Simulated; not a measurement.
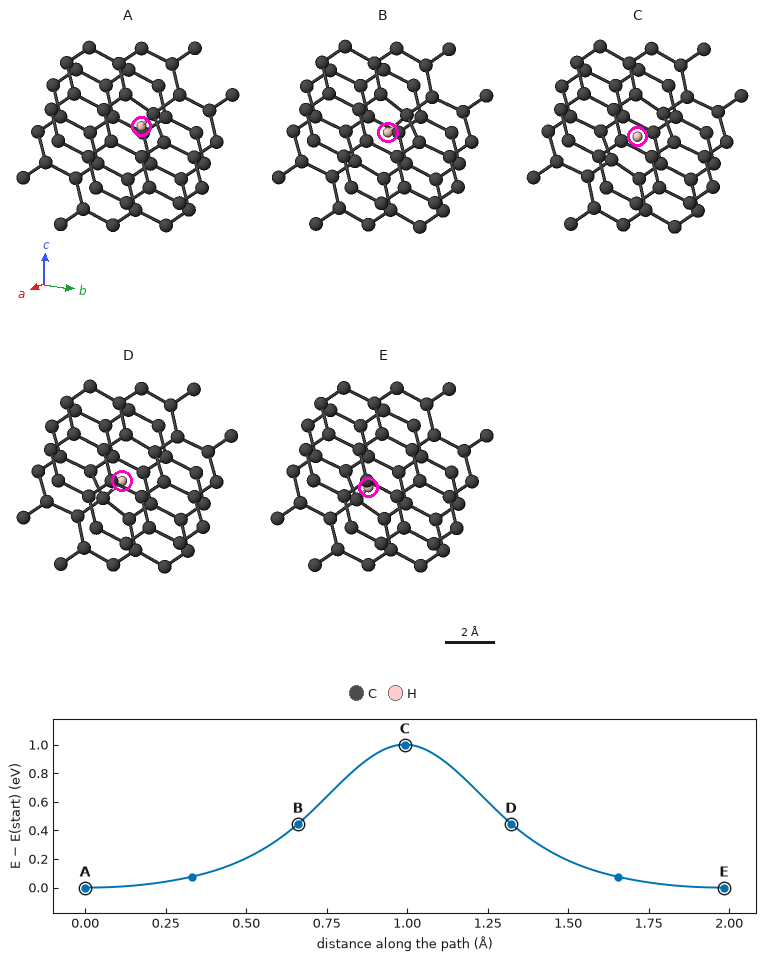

NEB run on a defect cell of composition HC$_{32}$ (33 atoms in the cell). Images are numbered from 0 (start) to 6 (end). Frames A to E are images 0, 2, 3, 4, 6. Style: ball-and-stick. Shown: the atoms within 5.0 Å of the middle of the path, slightly off an axis. The moving atom is ringed, with any periodic copies. Bonds to atoms that aren't drawn are left out.

These are results of DFT PBE+D3(BJ), scalar-relativistic, plane waves, PAW, not measurements. Run with plane-wave cutoff 420 eV; k-point mesh 2 × 2 × 2; Gaussian smearing 0.02 eV; spin collinear; 5 movable images; climbing image.

Question: Read off the barrier and say what moves.

Answer: The barrier is about 1.00 eV in both directions, with image 3 at the top; the ends have the same energy. The H atom travels furthest, 1.52 Å from end to end, along [1 −1 −1], on a path that bends up to 0.10 Å away from the straight line. At the highest image its nearest neighbour (C) is 1.58 Å away, against 1.12 Å at the start, and the surrounding atoms stand up to 0.17 Å off the mean of their end positions. Breaking: C–H (1.12 → 2.44 Å). Forming: C–H (2.44 → 1.12 Å). The band converged in 6 iterations, with a climbing image at the top.

Limits of the set-up: the k-point mesh may be coarse for a cell with partly filled bands; the periodic images lie only 6.6 Å apart, so the values are limited by the cell's size.

Cost: 4 min on 4 threads of Intel(R) Xeon(R) 6975P-C (Granite Rapids), on a shared host, peak memory 2.3 GiB.
